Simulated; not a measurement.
Read the following structure.

```cif
data_structure
_symmetry_space_group_name_H-M 'P m m n :1'
_symmetry_Int_Tables_number 59
_cell_length_a 3.1550
_cell_length_b 4.0920
_cell_length_c 6.9560
_cell_angle_alpha 90.000
_cell_angle_beta 90.000
_cell_angle_gamma 90.000
_cell_volume 89.80
loop_
_atom_site_label
_atom_site_type_symbol
_atom_site_symmetry_multiplicity
_atom_site_Wyckoff_symbol
_atom_site_fract_x
_atom_site_fract_y
_atom_site_fract_z
_atom_site_occupancy
Cu1 Cu 2 b 0.00000 0.50000 0.45270 1
Te1 Te 2 a 0.00000 0.00000 0.22130 1
```

Give a crystallographic description of this input.

The stoichiometry is CuTe. It belongs to space group Pmmn (No. 59) and has a primitive orthorhombic lattice. The cell has 4 atoms, namely 2 Cu, 2 Te.

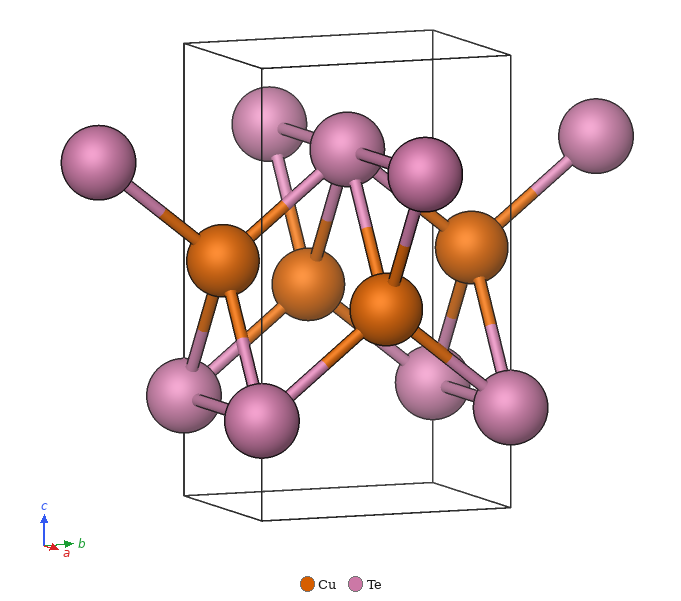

Shown here is a ball-and-stick view of the crystal, taken slightly off an axis. The edges of the conventional unit cell are marked. Some atoms of the next cells are drawn as well.

The structure was taken from a structure as deposited in the Crystallography Open Database. Earlier steps of the study may have refined or changed the cell and positions. It was run through an electronic-structure code as a DFT input.

Timing: the run behind this (4 atoms in its input) needed 24 s on 2 threads of Intel Xeon at 2.7 GHz, with a peak memory of 0.67 GiB. The command was `dft run input.yaml --threads 2 --pin off --max-ram 5120MiB --backend cpu --events-out ev --progress --plain --runs-dir out`. The host was shared with other jobs. The program was a development build.
